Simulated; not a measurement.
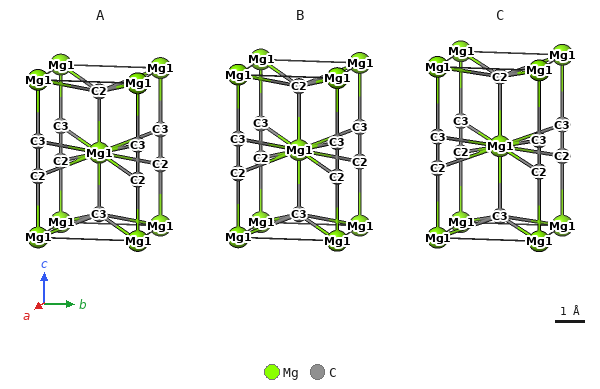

3 geometries from one relaxation of a crystal of MgC₂ (a generated structure, set up in I4/mmm) (coarse preliminary run), in shuffled order. The picture is a ball-and-stick view of the conventional cell (2 times the calculation's cell), seen slightly off an axis. Lengths and directions refer to the drawn axes.

Case: Sr → Mg on all its sites, cell and atoms relaxed.

These are results of DFT r2SCAN, scalar-relativistic, plane waves, PAW, not measurements. Settings: plane-wave cutoff 500 eV; k-point mesh 8 × 8 × 8; occupations gaussian; smearing width 0.1 eV; no spin polarisation; cell and atoms relaxed; force threshold 0.05 eV/Å; at most 60 steps.

### Order the frames from highest to lowest energy.

C, B, A. They are steps 0, 1, 4, at +403 meV per atom, +14.1 meV per atom relative to the last. The largest moves relative to the cell, 0.11 Å, are those of C2 and C3. C2 goes along −c. Mg stays in place. The volume changes by −11.3 %, with a = b 3.675 → 3.606 Å (−1.9 %), c 6.099 → 5.625 Å (−7.8 %). Some distances before and after: Mg1–C2 2.488 → 2.188 Å, C2–C3 1.123 → 1.250 Å, Mg1–C2 (another image) 2.659 → 2.625 Å. Bond angles that change, for instance: Mg1–C2–Mg1 155.6° → 152.5°. The space group stays I4/mmm (No. 139). Over 3 accepted moves (4 points after the start) the energy falls by 403 meV per atom. The largest force component goes from 16 to 0.047 eV/Å. Pressure: 11.88 GPa at the start and 0.32 GPa at the end. At 1 point the geometry stayed and the basis and grid were re-selected for the new cell (energy shift of 0.4 meV per atom at most each time). The run took 21 s on 1 thread of Arm Neoverse V2 (shared host), peak memory 0.44 GiB.
